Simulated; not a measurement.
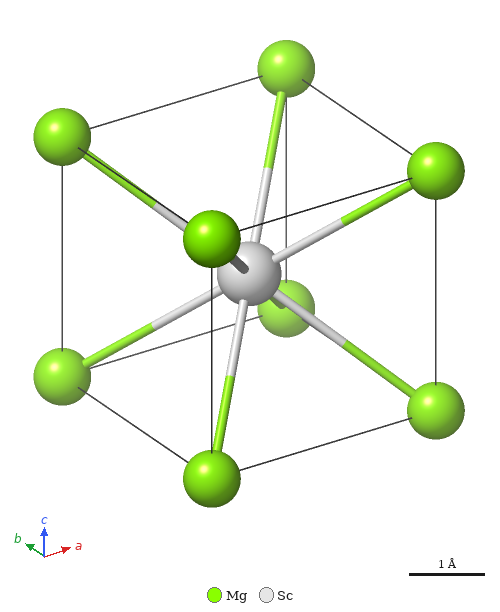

Reference structure: a symmetric starting cell of MgSc. A ball-and-stick model of the cell of the calculation, seen from a free direction.

Computed with DFT PBE, scalar-relativistic, plane waves, PAW. Settings: plane-wave cutoff 420 eV; k-point mesh 12 × 12 × 12; occupations gaussian; smearing width 0.1 eV; no spin polarisation.

Change: All lengths are scaled by +2.3 % (volume +7.1 %), the atoms keeping their fractional coordinates. No relaxation follows. The starting cell wasn't computed here and needn't be at equilibrium, so pressure and forces aren't due to the change alone.

### What is the effect?

Near-neighbour distances before and after: Mg–Sc 3.115 → 3.187 Å. The space group stays Pm-3m (No. 221). The pressure is −2.9 GPa (not all of it need come from the change, since the unchanged cell can be under pressure at this level too). All forces vanish by symmetry.

Drawn alike, the variant:

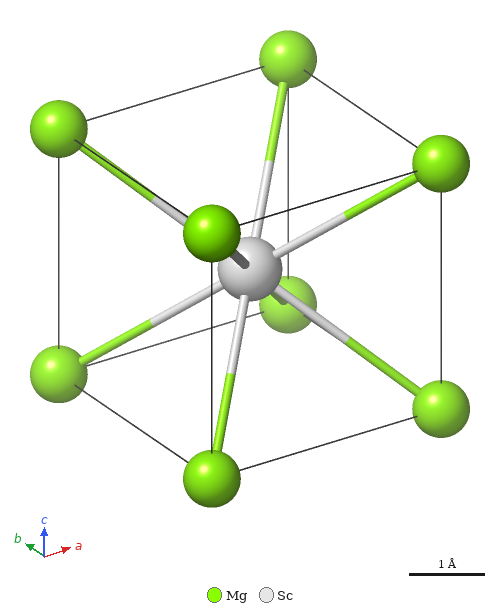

The PBE single point behind this (2 atoms in its input) needed 9.2 s (wall time) on one thread (processor not recorded). The command was `dft run input.yaml --threads 1 --pin off --max-ram 1331MiB --backend cpu --events-out ev --progress --plain --runs-dir out`. The program was a development build.
